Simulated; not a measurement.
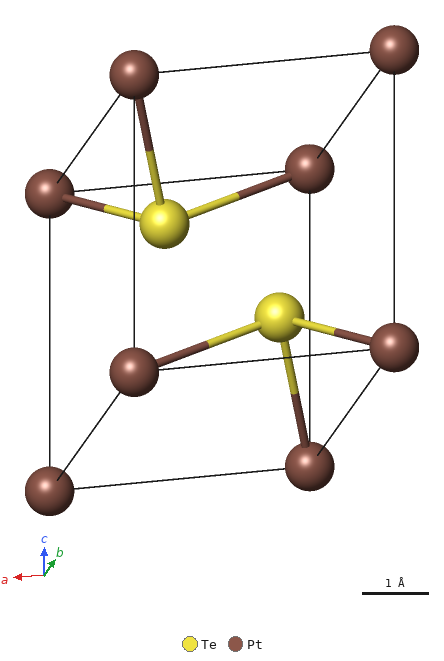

Lattice vibrations of solid Te₂Pt, space group P-3m1 (No. 164), at the zone centre. A ball-and-stick model of the cell of the calculation, seen from a free direction.

These are results of DFT PBEsol, scalar-relativistic, plane waves, PAW, not measurements. Settings: plane-wave cutoff 420 eV; k-point mesh 12 × 12 × 8; occupations fermi dirac; smearing width 0.15 eV; no spin polarisation.

The frequencies depend somewhat on the k-mesh and the smearing.

List the optical modes.

Answer. The calculation's cell holds 3 atoms, so there are 6 optical modes, in 4 levels. The optical modes span E_g + A₁g + A₂u + E_u. No level is unstable.

| level | symmetry | frequency (cm⁻¹) | activity |
| --- | --- | --- | --- |
| 1 | E_g | 106 | Raman-active |
| 2 | A₁g | 153 | Raman-active |
| 3 | A₂u | 160 | infrared-active |
| 4 | E_u | 169 | infrared-active |

In this calculation the crystal has no gap, so free carriers would screen its infrared response.

The displacement patterns (one member of each degenerate set):

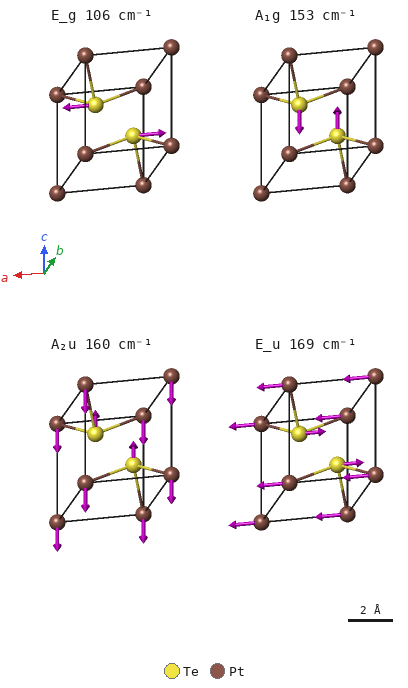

Run time: the PBEsol phonon run behind this needed 2.5 min on one thread of Intel Xeon 6975P-C (Granite Rapids), with a peak memory of 2.3 GiB. The command was `dft run input.yaml --threads 1 --pin off --max-ram 4096MiB --backend cpu --events-out ev --progress --plain --runs-dir out`. The host was shared, so the time is rough. The program was a development build.
